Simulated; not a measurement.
System: NbP, space group I4_1md (No. 109).

The given structure:
```yaml
crystal:
  lattice:
    - [-3.32025, 0.00000, 0.00000]
    - [0.00000, -3.32025, 0.00000]
    - [0.00000, 0.00000, 11.29039]
  atoms:
    - { symbol: Nb, position: [0.00000, 0.00000, 0.33389] }
    - { symbol: Nb, position: [0.50000, 0.50000, 0.83389] }
    - { symbol: Nb, position: [0.50000, 0.00000, 0.08389] }
    - { symbol: Nb, position: [0.00000, 0.50000, 0.58389] }
    - { symbol: P, position: [0.00000, 0.00000, 0.91614] }
    - { symbol: P, position: [0.50000, 0.50000, 0.41614] }
    - { symbol: P, position: [0.00000, 0.50000, 0.16614] }
    - { symbol: P, position: [0.50000, 0.00000, 0.66614] }
```

Method: rigid opening of a crystal across a plane by lengthening cell vector c along the normal, one cut a cell, unrelaxed, by plane-wave density functional theory with PAW datasets, free energies less that of the undisturbed cell; scalar-relativistic. Level: PBEsol, no spin polarisation.

- wave cutoff: 420 eV
- k mesh: 14×14×4
- occupations: Gaussian
- smearing width: 0.15 eV
- k shift: (0, 0, 0) (mesh steps)
- start: relaxed
- height of the cut: 0 (fraction of cell vector c)

What does the calculation give for the separation energy and traction against opening? The opening takes the values −0.30, 0.00, 0.25, 0.50, 1.00, 1.50, 2.00, 3.00, 6.00 Å.

The energy levels off at about 5080 mJ/m², the work of separating the two rigid halves, or 2540 mJ/m² for each new face on average. The energy rises on both sides of the starting structure, which is therefore the lowest of these points. The separation energy is 910.3 mJ/m² at opening −0.30 Å and 5079.9 mJ/m² at 6.00 Å; the lowest computed point is at opening 0.00 Å (0.0 mJ/m²). The traction goes from −70 GPa at opening −0.30 Å to 0 GPa at 6.00 Å, not monotonically, with a high of 34 GPa at 0.50 Å.

```json
{"opening (Å)": "-0.30", "separation energy (mJ/m²)": "910.3", "traction (GPa)": "-70"}
{"opening (Å)": "0.00", "separation energy (mJ/m²)": "0.0", "traction (GPa)": "0"}
{"opening (Å)": "0.25", "separation energy (mJ/m²)": "369.6", "traction (GPa)": "26"}
{"opening (Å)": "0.50", "separation energy (mJ/m²)": "1151.7", "traction (GPa)": "34"}
{"opening (Å)": "1.00", "separation energy (mJ/m²)": "2801.6", "traction (GPa)": "29"}
{"opening (Å)": "1.50", "separation energy (mJ/m²)": "3944.8", "traction (GPa)": "17"}
{"opening (Å)": "2.00", "separation energy (mJ/m²)": "4556.2", "traction (GPa)": "8"}
{"opening (Å)": "3.00", "separation energy (mJ/m²)": "4977.7", "traction (GPa)": "2"}
{"opening (Å)": "6.00", "separation energy (mJ/m²)": "5079.9", "traction (GPa)": "0"}
```

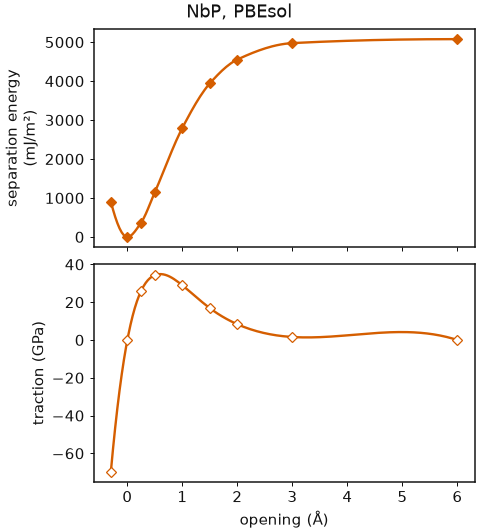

Time and hardware: 9 of the runs behind this (PBEsol single point; inputs of 8 atoms) needed 18 to 54 s of wall time each (median 31 s), on 2 threads of Intel Xeon Platinum 8488C (Sapphire Rapids). Launch command: `dft run input.yaml --threads 2 --pin off --max-ram 5120MiB --backend cpu --events-out ev --progress --plain --runs-dir out`. The hosts were shared with other jobs. The program was a development build.
